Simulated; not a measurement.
System: Zn.

```yaml
crystal:
  lattice:
    - [-2.56687, 0.01460, 0.01975]
    - [-1.28323, 1.68237, -1.55652]
    - [-1.28528, -1.82146, -1.69519]
  atoms:
    - { symbol: Zn, position: [0.00000, 0.00000, 0.00000] }
```

Space group P-1; a cell that goes back to a database of computed crystals (as listed there, or changed since), not necessarily the ambient phase.

Computed with an electronic-structure code, Kohn-Sham DFT of a periodic cell, PBE with D3(BJ), built-in PAW.

What will maps of the valence pseudo-density and electron localisation function show?

Zn–Zn (2.57 Å): ρ is about 0.29 e/Å³ halfway; the ELF is about 0.35 at the midpoint.
Zn–Zn (2.63 Å): ρ is about 0.27 e/Å³ halfway; the ELF is about 0.30 at the midpoint.

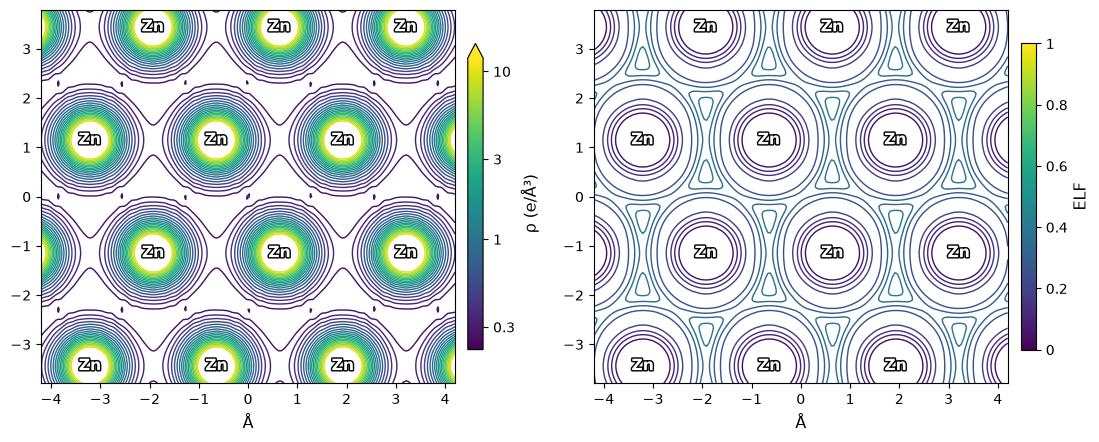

Computed valence pseudo-density and electron localisation function on the (001) plane of the conventional cell, in this order. 

In a PAW calculation such maps are meaningful between the atoms, not at the nuclei.

Cost: the PBE+D3(BJ) cell relaxation behind this took 88 s on 2 threads of Arm Neoverse V1, with a peak memory of 0.45 GiB. Launch command: `dft run input.yaml --threads 2 --pin off --max-ram 5632MiB --backend cpu --events-out ev --progress --plain --runs-dir out`. The host was shared, and the program was a development build.
